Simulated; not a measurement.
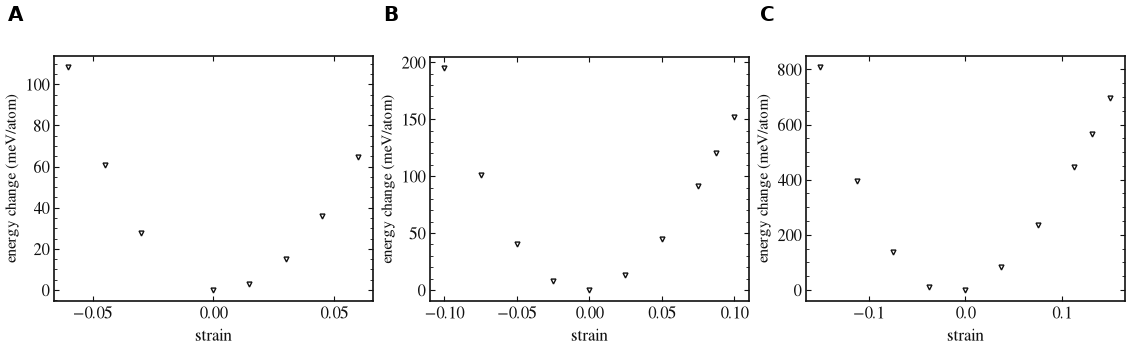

Each panel shows the energy change against strain for one of these solids: Hf, P6_3/mmc (No. 194), 22.4 Å³/atom, strain pattern [1, 1, 0, 0, 0, 0]; MgS, F-43m (No. 216), 22.7 Å³/atom, strain pattern [1, 1, 0, 0, 0, 0]; WN, P-6m2 (No. 187), 10.2 Å³/atom, strain pattern [0, 0, 1, 0, 0, 0].

Method: homogeneous strain of a crystal along one Voigt pattern with engineering shear, fractional coordinates fixed, by plane-wave density functional theory with PAW datasets, free energies less that of the undisturbed cell, pressure positive in compression; scalar-relativistic. Level: PBEsol, no spin polarisation.

Question: Match the panels to the solids.

Answer: A is WN (energy change from 0 meV/atom to 108 meV/atom); B is MgS (energy change from 0 meV/atom to 195 meV/atom); C is Hf (energy change from 0 meV/atom to 808 meV/atom).

For Hf, limits of the calculation: reference crystal is not relaxed.

For MgS, limits of the calculation: reference crystal is not relaxed.

For WN, limits of the calculation: no spin polarisation, a magnetic state may lie lower; reference crystal is not relaxed.

Cost: 28 of the runs behind this (PBEsol single point; inputs of 2 atoms) needed 1.9 to 13 s of wall time each (median 5.7 s), on one thread of Arm Neoverse V2 (where recorded). Some hosts were shared with other jobs. The program was a development build.
